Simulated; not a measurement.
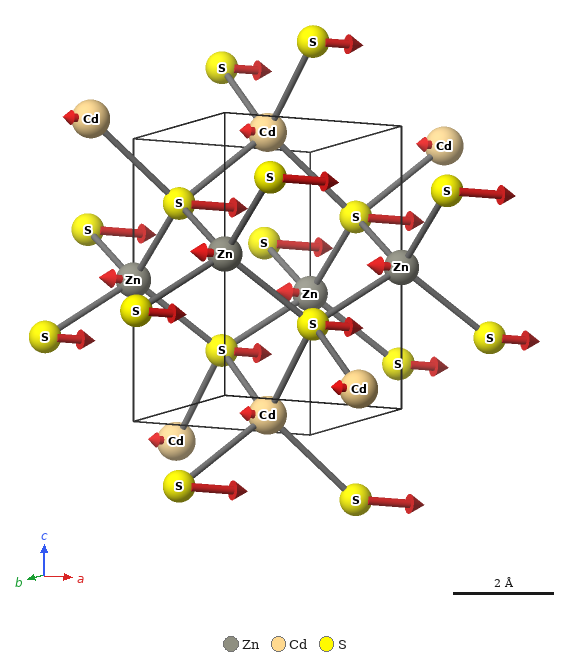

One vibrational mode of solid ZnCdS$_{2}$ at the zone centre. The red arrows are the displacements of the atoms (eigenvector over the root of the mass), of arbitrary overall length and sign. A ball-and-stick model of the cell of the calculation, seen from a free direction.

The calculation used DFT PBE, scalar-relativistic, plane waves, PAW. (plane-wave cutoff 420 eV; k-point mesh 8 × 8 × 6; occupations fixed; no spin polarisation)

Frequencies are those without the non-analytic (LO–TO) term.

> Describe the mode and give its frequency.

This is the E mode (doubly degenerate; one member of the set is drawn) at 28.8 meV, optical level 3 of 6, counted from below, infrared- and Raman-active by symmetry. All motion is along a; the kinetic energy is shared as S 73 %, Zn 16 %, Cd 11 %. Its infrared intensity is 18 (D/Å)²/amu for the set.

Run time: the PBE phonon run behind this needed 22 min of wall time on one thread of Arm Neoverse V2, with a peak memory of 1.9 GiB. The host was shared with other jobs. The program was a development build.
